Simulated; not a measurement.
**Geometry relaxation of Ge₅H₃ (part 3 of 3)**

The same run, continued: Ge₅H₃ (slab, 8 atoms in the cell); DFT r2SCAN, scalar-relativistic, plane waves, PAW, spin-polarised; cutoff 500 eV, 7×7×1 k-mesh, Gaussian smearing of 0.05 eV, collinear spins. The structure derives from an entry of the Crystallography Open Database. The input holds or restrains some coordinates.

Geometry of the input (Å; fractional positions):
```
4.0128  0.0000  0.0000
0.0000  4.0128  0.0000
0.0000  0.0000  25.5873
H  0.5000  0.8215  0.3322
H  0.5000  0.1785  0.3322
Ge 0.5000  0.5000  0.3679
Ge 0.0000  0.5000  0.4233
Ge 0.0000  0.0000  0.4783
Ge 0.5000  0.0000  0.5337
Ge 0.5000  0.5000  0.5903
H  0.0000  0.5000  0.5528
```

```
WARN: The output density's exchange-correlation potential varies sharply where the density is thin. Do not read a vacuum level from v_tot or v_xc, or from such a field of the output density. On a cell that repeats whose density bears no net charge and no dipole along the vacuum's axis use v_es (v_loc + v_h of the components); under efield.dipole_correction with no amplitude use v_es + v_field, which holds any external_charges[].barrier, or the levels of the report's work_function block, which leave it out; under a non-zero efield.amplitude the vacuum is tilted and has no level; on a cell that repeats and bears such a dipole with no correction it is tilted too, and efield.dipole_correction with no amplitude gives each side of its ramp a level where efield: is served; in a cell that repeats whose density bears a net charge (total_charge, or a fill off its count) it is curved and has none; of a slab under crystal.periodic whose density bears no net charge use v_es, which has a level on each side, short of where the two are joined; of another it falls or rises all the way out and has none; of a slab beside external_charges read slab_vacuum_level instead, which it has where they leave it neutral. The grid or the basis barely resolves most such structure, and the values can differ between equally converged runs; as a rule a tighter scf.convergence.dr2_threshold does not remove it. Where the density itself ripples (under the LDA too) a higher basis.ecutwfc lessens it. The files hold the spikes' plane waves up to the density's cutoff. Files: v_tot_of_output_density and the like, and their columns of v_z.tsv (output.write_potential); v_xc_of_output_density and the like, and their columns of v_comp_z.tsv (output.write_potential_components). Measured: with its Gaussian average of σ = 0.25 Å subtracted twice, the exchange-correlation potential is over 0.1 eV at 2333 of the grid points where the equally averaged density (valence and model cores) is under 1e-3 e/Å³, and 0.271 eV at the most among them, at an averaged density of 3.9e-9 e/Å³. The input density's (outcome.potential() and, of a run that writes arrays, v_tot and v_xc) is over 0.1 eV, so measured, at 38 points of its own thin density, 0.140 eV at the most. See output.write_potential in the manual, Limitations
SCF converged after 2 iterations
Stability not checked: this state was not tested for a lower state beside it, because the mixer in use, unlike msr1, does not test its closes by its own steps (another_mixer; see scf.mixing.algorithm and scf.lower_state_search)
Magnetization: 0.0000 μB (36.5000 up, 36.5000 down)
Absolute magnetization: 0.0000 μB (∫|ρ↑−ρ↓|, with the PAW one-centre terms)
Spin contamination: 0.0000 ħ² per cell (⟨S²⟩ above its minimum at these occupations)
Per-site moments (μB) at R_I (Å): [(1.3783661031867855e-8, 0.5909874531626004), (1.3783660994052086e-8, 0.5909874531626004), (3.174171516751105e-8, 0.6517705330305139), (3.902580305344584e-7, 1.0106232447519257), (4.347669987749083e-7, 1.009450703490686), (2.729840482340495e-7, 1.009450703490686), (7.821196320602969e-7, 0.8522932194633104), (-8.609866033682874e-7, 0.8522932194633104)]
Free energy (F): -21560.086428 eV
Harris-Foulkes:  -21560.086428 eV  (|F-HF|=3.60e-10)
Internal energy: -21560.085201 eV  (E = F + TS)
E sigma→0 (E₀):  -21560.085814 eV
Entropy (-TS):   -0.001227 eV (-0.153 meV/atom)
Fermi energy:    -1.198484 eV
Dipole field:    D = -0.014657 V/Å  (p = -0.033374 e·Å, saw-weighted, corrected)
Work function:   Φ+ = 5.0295 eV   Φ− = 4.6544 eV
Levels:          The Fermi level and band energies are counted from a zero that moves with the ramp; work functions are not
--- Per-component energies (eV) ---
  E_band       = -1445.390928
  E_kinetic    = 589.933470
  E_local      = -77732.501971  (includes V_loc(G=0)·N_el)
  E_nonlocal   = 2102.954505
  E_hartree    = 37786.976874
  E_xc         = -369.379212
  E_vxc        = -373.703376  (∫ρ·V_xc dr)
  E_paw        = -10170.844413  (= ΣΔE_a)
  E_vpaw       = -1627.832235  (= ΣTr[D̂ρ^β])
  E_aug_tail   = -0.001073  (compensation charges beyond the density's cutoff)
  E_vtau       = 21.401905  (kinetic-family band-sum trace: ∫τ·v_τ [+ j·A + Jᵃ·Aᵃ] dr)
  E_efield     = 0.000245  (sawtooth field / dipole correction)
  E_vefield    = 0.404525  (∫n·V_field dr)
  E_ewald      = 26238.205204
  E_core_change = -5.428829  (= ΣΔE_core)
  E_smearing   = -0.001227  (= −TS)
  E_closure    = 0.000000  (closes the sum)
  Σ components = -21560.086428   (vs F -21560.086428, Δ=0.00e0)
--- Forces (eV/Å), atoms counted from 1 ---
  atom   1  H      0.00000000    -0.77505771     0.32067248
  atom   2  H      0.00000000     0.77505771     0.32067248
  atom   3  Ge     0.00000000     0.00000000    -0.37824388
  atom   4  Ge     0.00000000     0.00000000    -0.26312833
  atom   5  Ge     0.00000000     0.00000000    -0.01020019
  atom   6  Ge     0.00000000     0.00000000     0.00804771
  atom   7  Ge     0.00000000     0.00000000     0.01516968
  atom   8  H      0.00000000     0.00000000    -0.01300010
  max |Σ_I F_I| component: 1.02e-5 eV/Å
--- Band table (eV; the first three rows and the last of 32) ---
  k-point 0 ↑: bands = ["-26.2066", "-26.1521", "-26.1468", "-26.1336", "-26.1053", "-26.0995", "-26.0965", "-26.0943", "-26.0598", "-26.0430", "-26.0316", "-25.9997", "-25.9874", "-25.9749", "-25.9111", "-25.8699", "-25.8639", "-25.8200", "-25.8002", "-25.7842", "-25.7818", "-25.7569", "-25.7554", "-25.7531", "-25.7276", "-13.5464", "-12.3072", "-10.5081", "-8.0972", "-5.2626", "-3.8064", "-3.4131", "-2.8630", "-2.3900", "-1.9758", "-1.4547", "0.1849", "0.4655", "0.7336", "0.8757", "1.2538", "1.7057", "3.0269", "3.2450", "3.4257"]
  k-point 1 ↑: bands = ["-26.2114", "-26.1538", "-26.1496", "-26.1209", "-26.1162", "-26.1026", "-26.0915", "-26.0804", "-26.0598", "-26.0423", "-26.0268", "-26.0026", "-25.9896", "-25.9789", "-25.9141", "-25.8755", "-25.8568", "-25.8205", "-25.7988", "-25.7837", "-25.7810", "-25.7639", "-25.7585", "-25.7535", "-25.7195", "-13.3822", "-12.1723", "-10.3651", "-8.2235", "-5.7477", "-4.1801", "-3.9146", "-3.2796", "-2.6148", "-1.9664", "-1.9253", "0.5947", "0.7658", "0.9656", "1.0677", "1.9242", "2.5298", "2.8954", "3.5867", "3.8314"]
  k-point 2 ↑: bands = ["-26.2123", "-26.1597", "-26.1576", "-26.1257", "-26.1123", "-26.0929", "-26.0824", "-26.0696", "-26.0518", "-26.0410", "-26.0236", "-26.0121", "-25.9897", "-25.9839", "-25.9212", "-25.8795", "-25.8517", "-25.8216", "-25.7959", "-25.7881", "-25.7794", "-25.7668", "-25.7600", "-25.7514", "-25.7152", "-12.9099", "-11.8404", "-10.0666", "-8.5574", "-6.9133", "-5.4398", "-4.5859", "-3.0269", "-2.9103", "-2.2910", "-1.8576", "0.5406", "0.8146", "0.9668", "1.0769", "2.5505", "3.2016", "3.7655", "4.1174", "4.5285"]
  k-point 15 ↓: bands = ["-26.2072", "-26.1908", "-26.1557", "-26.1248", "-26.1032", "-26.0738", "-26.0688", "-26.0664", "-26.0405", "-26.0343", "-26.0217", "-26.0155", "-25.9974", "-25.9785", "-25.9467", "-25.8689", "-25.8310", "-25.8283", "-25.8101", "-25.7964", "-25.7900", "-25.7635", "-25.7546", "-25.7460", "-25.7074", "-10.7454", "-10.2657", "-9.7569", "-9.2013", "-8.6585", "-7.0953", "-5.4703", "-4.4937", "-4.3798", "-3.8711", "-3.7847", "-2.1552", "1.1517", "1.6531", "1.8494", "2.3703", "3.7407", "4.2578", "4.5622", "5.3778"]
--- Relaxed structure (9 steps of the walk, 9 accepted, 0 SCFs on fresh bases) ---
  F+E_penalty+E_count = -21560.08642755 eV   max|allowed force component| = 1.517e-2 eV/Å
  atoms:
    - { symbol: H, position: [0.5, 0.8214857833, 0.3321960464] }
    - { symbol: H, position: [0.5, 0.1785142167, 0.3321960464] }
    - { symbol: Ge, position: [0.5, 0.5, 0.36785014] }
    - { symbol: Ge, position: [0.0, 0.5, 0.42329764949999993] }
    - { symbol: Ge, position: [0.0, 0.0, 0.47824578644404103] }
    - { symbol: Ge, position: [0.5, 0.0, 0.5330001107055311] }
    - { symbol: Ge, position: [0.5, 0.5, 0.5887866508131118] }
    - { symbol: H, position: [0.0, 0.5, 0.6080649372282448] }
--- Löwdin populations: 8 sites ---
  site symbol       q [e]    m [muB]
     0      H      1.0353     0.0000
     1      H      1.0353     0.0000
     2     Ge     13.8308     0.0000
     3     Ge     13.9927     0.0000
     4     Ge     13.9574     0.0000
     5     Ge     14.0059     0.0000
     6     Ge     13.8849     0.0000
     7      H      1.0684    -0.0000
  spilling = 0.002594 (of n_electrons = 73.000000)
```

## Trajectory as extended XYZ (Å, eV, eV/Å), 9 frames, from step=1 to step=9
```
8
Lattice="4.0128 0.0000 0.0000 0.0000 4.0128 0.0000 0.0000 0.0000 25.5873" Properties=species:S:1:pos:R:3:forces:R:3 step=1 energy=-21559.12340
H     2.0064    3.2965    8.5000    0.0000  -0.7044   0.2698
H     2.0064    0.7163    8.5000    0.0000   0.7044   0.2698
Ge    2.0064    2.0064    9.4123    0.0000   0.0000  -0.3563
Ge    0.0000    2.0064   10.8310    0.0000   0.0000  -0.2480
Ge    0.0000    0.0000   12.2373    0.0000   0.0000  -0.1480
Ge    2.0064    0.0000   13.6569    0.0000   0.0000  -0.1939
Ge    2.0064    2.0064   15.1046    0.0000   0.0000  -0.4819
H     0.0000    2.0064   14.1446    0.0000   0.0000   0.8885
8
Lattice="4.0128 0.0000 0.0000 0.0000 4.0128 0.0000 0.0000 0.0000 25.5873" Properties=species:S:1:pos:R:3:forces:R:3 step=2 energy=-21559.32247
H     2.0064    3.2965    8.5000    0.0000  -0.7151   0.2681
H     2.0064    0.7163    8.5000    0.0000   0.7151   0.2681
Ge    2.0064    2.0064    9.4123    0.0000   0.0000  -0.3691
Ge    0.0000    2.0064   10.8310    0.0000   0.0000  -0.3971
Ge    0.0000    0.0000   12.2118    0.0000   0.0000   0.1348
Ge    2.0064    0.0000   13.6103    0.0000   0.0000  -0.0512
Ge    2.0064    2.0064   15.0403    0.0000   0.0000  -0.6596
H     0.0000    2.0064   14.3395    0.0000   0.0000   0.8061
8
Lattice="4.0128 0.0000 0.0000 0.0000 4.0128 0.0000 0.0000 0.0000 25.5873" Properties=species:S:1:pos:R:3:forces:R:3 step=3 energy=-21559.55245
H     2.0064    3.2965    8.5000    0.0000  -0.7672   0.2952
H     2.0064    0.7163    8.5000    0.0000   0.7672   0.2952
Ge    2.0064    2.0064    9.4123    0.0000   0.0000  -0.3704
Ge    0.0000    2.0064   10.8310    0.0000   0.0000  -0.4472
Ge    0.0000    0.0000   12.2146    0.0000   0.0000  -0.0620
Ge    2.0064    0.0000   13.5717    0.0000   0.0000  -0.0435
Ge    2.0064    2.0064   14.9295    0.0000   0.0000  -0.5093
H     0.0000    2.0064   14.5346    0.0000   0.0000   0.8418
8
Lattice="4.0128 0.0000 0.0000 0.0000 4.0128 0.0000 0.0000 0.0000 25.5873" Properties=species:S:1:pos:R:3:forces:R:3 step=4 energy=-21559.73814
H     2.0064    3.2965    8.5000    0.0000  -0.7787   0.3044
H     2.0064    0.7163    8.5000    0.0000   0.7787   0.3044
Ge    2.0064    2.0064    9.4123    0.0000   0.0000  -0.3863
Ge    0.0000    2.0064   10.8310    0.0000   0.0000  -0.5208
Ge    0.0000    0.0000   12.2095    0.0000   0.0000  -0.2771
Ge    2.0064    0.0000   13.5414    0.0000   0.0000  -0.2860
Ge    2.0064    2.0064   14.8353    0.0000   0.0000   0.1076
H     0.0000    2.0064   14.7296    0.0000   0.0000   0.7539
8
Lattice="4.0128 0.0000 0.0000 0.0000 4.0128 0.0000 0.0000 0.0000 25.5873" Properties=species:S:1:pos:R:3:forces:R:3 step=5 energy=-21559.87453
H     2.0064    3.2965    8.5000    0.0000  -0.7782   0.3073
H     2.0064    0.7163    8.5000    0.0000   0.7782   0.3073
Ge    2.0064    2.0064    9.4123    0.0000   0.0000  -0.4100
Ge    0.0000    2.0064   10.8310    0.0000   0.0000  -0.6441
Ge    0.0000    0.0000   12.1909    0.0000   0.0000  -0.2039
Ge    2.0064    0.0000   13.5220    0.0000   0.0000  -0.2501
Ge    2.0064    2.0064   14.8212    0.0000   0.0000   0.3330
H     0.0000    2.0064   14.9263    0.0000   0.0000   0.5607
8
Lattice="4.0128 0.0000 0.0000 0.0000 4.0128 0.0000 0.0000 0.0000 25.5873" Properties=species:S:1:pos:R:3:forces:R:3 step=6 energy=-21559.98219
H     2.0064    3.2965    8.5000    0.0000  -0.7822   0.3113
H     2.0064    0.7163    8.5000    0.0000   0.7822   0.3113
Ge    2.0064    2.0064    9.4123    0.0000   0.0000  -0.4187
Ge    0.0000    2.0064   10.8310    0.0000   0.0000  -0.6938
Ge    0.0000    0.0000   12.1802    0.0000   0.0000  -0.0355
Ge    2.0064    0.0000   13.5240    0.0000   0.0000  -0.0606
Ge    2.0064    2.0064   14.8708    0.0000   0.0000   0.1864
H     0.0000    2.0064   15.1202    0.0000   0.0000   0.3997
8
Lattice="4.0128 0.0000 0.0000 0.0000 4.0128 0.0000 0.0000 0.0000 25.5873" Properties=species:S:1:pos:R:3:forces:R:3 step=7 energy=-21560.05009
H     2.0064    3.2965    8.5000    0.0000  -0.7792   0.3196
H     2.0064    0.7163    8.5000    0.0000   0.7792   0.3196
Ge    2.0064    2.0064    9.4123    0.0000   0.0000  -0.4173
Ge    0.0000    2.0064   10.8310    0.0000   0.0000  -0.5818
Ge    0.0000    0.0000   12.1947    0.0000   0.0000  -0.0193
Ge    2.0064    0.0000   13.5561    0.0000   0.0000  -0.0513
Ge    2.0064    2.0064   14.9278    0.0000   0.0000   0.2535
H     0.0000    2.0064   15.3202    0.0000   0.0000   0.1771
8
Lattice="4.0128 0.0000 0.0000 0.0000 4.0128 0.0000 0.0000 0.0000 25.5873" Properties=species:S:1:pos:R:3:forces:R:3 step=8 energy=-21560.08547
H     2.0064    3.2965    8.5000    0.0000  -0.7754   0.3208
H     2.0064    0.7163    8.5000    0.0000   0.7754   0.3208
Ge    2.0064    2.0064    9.4123    0.0000   0.0000  -0.3846
Ge    0.0000    2.0064   10.8310    0.0000   0.0000  -0.3163
Ge    0.0000    0.0000   12.2302    0.0000   0.0000  -0.0210
Ge    2.0064    0.0000   13.6217    0.0000   0.0000   0.0818
Ge    2.0064    2.0064   15.0510    0.0000   0.0000  -0.0413
H     0.0000    2.0064   15.5202    0.0000   0.0000   0.0399
8
Lattice="4.0128 0.0000 0.0000 0.0000 4.0128 0.0000 0.0000 0.0000 25.5873" Properties=species:S:1:pos:R:3:forces:R:3 step=9 energy=-21560.08643
H     2.0064    3.2965    8.5000    0.0000  -0.7751   0.3207
H     2.0064    0.7163    8.5000    0.0000   0.7751   0.3207
Ge    2.0064    2.0064    9.4123    0.0000   0.0000  -0.3782
Ge    0.0000    2.0064   10.8310    0.0000   0.0000  -0.2631
Ge    0.0000    0.0000   12.2370    0.0000   0.0000  -0.0102
Ge    2.0064    0.0000   13.6380    0.0000   0.0000   0.0080
Ge    2.0064    2.0064   15.0655    0.0000   0.0000   0.0152
H     0.0000    2.0064   15.5587    0.0000   0.0000  -0.0130
```

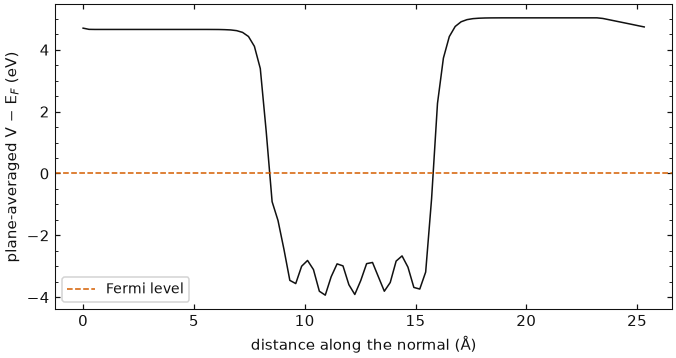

Plane average of the electrostatic potential energy of an electron across the cell, from the Fermi level. The vacuum level lies 5.03 eV above the Fermi level on the upper side and 4.65 eV on the lower.

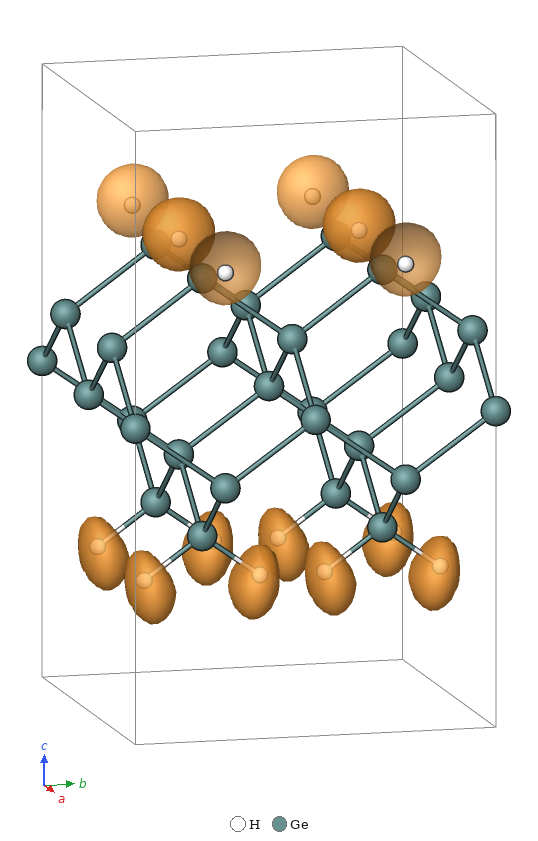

Isosurface of the ELF at 0.9 (orange), seen slightly off an axis. Core shells and regions of very low density are left out. Sticks mark near contacts. Along the contacts the grid gives the following. Ge–H (1.58 Å): the ELF climbs to about 1 towards the hydrogen, as it does in any bond to H. Ge–Ge (2.45 Å): the ELF peaks at about 0.80 between the atoms, which marks a covalent bond. The fields are those of the smooth PAW valence density.

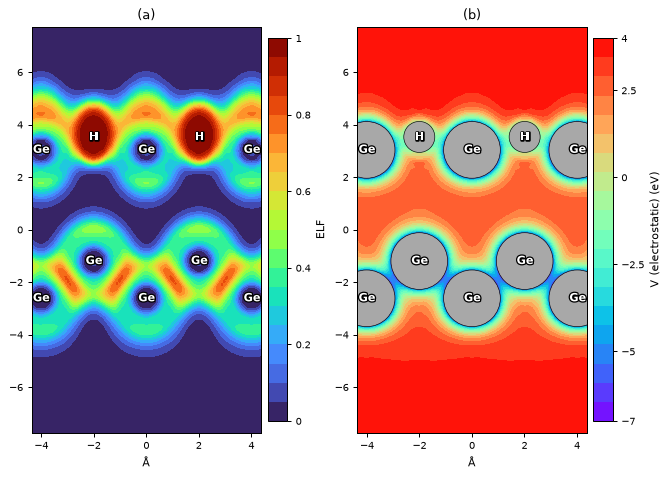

(a) electron localisation function; (b) electrostatic potential energy of an electron on the (010) plane of the calculation cell, a cut from vacuum to vacuum. Grey discs, where drawn, cover atomic cores. Atoms in the plane: Ge and H.

## Results in brief

- outcome: converged under the restraints of the input
- electrons treated: 73
- free energy: −21560.0864 eV
- work function, top face: 5.03 eV
- work function, bottom face: 4.65 eV
- Fermi energy: −1.198 eV
- gap on the k-point mesh: none (metallic)
- net moment of the cell: 0.00 μB
- integrated absolute moment: 0.00 μB
- final volume: 412.03 Å³
- work function (upper face): 5.03 eV
- largest force (length of the vector) at the end, held atoms and coordinates included: 0.839 eV/Å
- wall time: 9.6 min (CPU time 19 min)
- peak memory: 1.7 GiB

The electronic state found may not be the lowest one. The program warns: starting moments were lost or changed; the exchange-correlation potential is rough where the density is thin.

Hardware used: 2 threads of Intel Xeon Platinum 8488C (Sapphire Rapids). The host was shared, and the program was a development build.
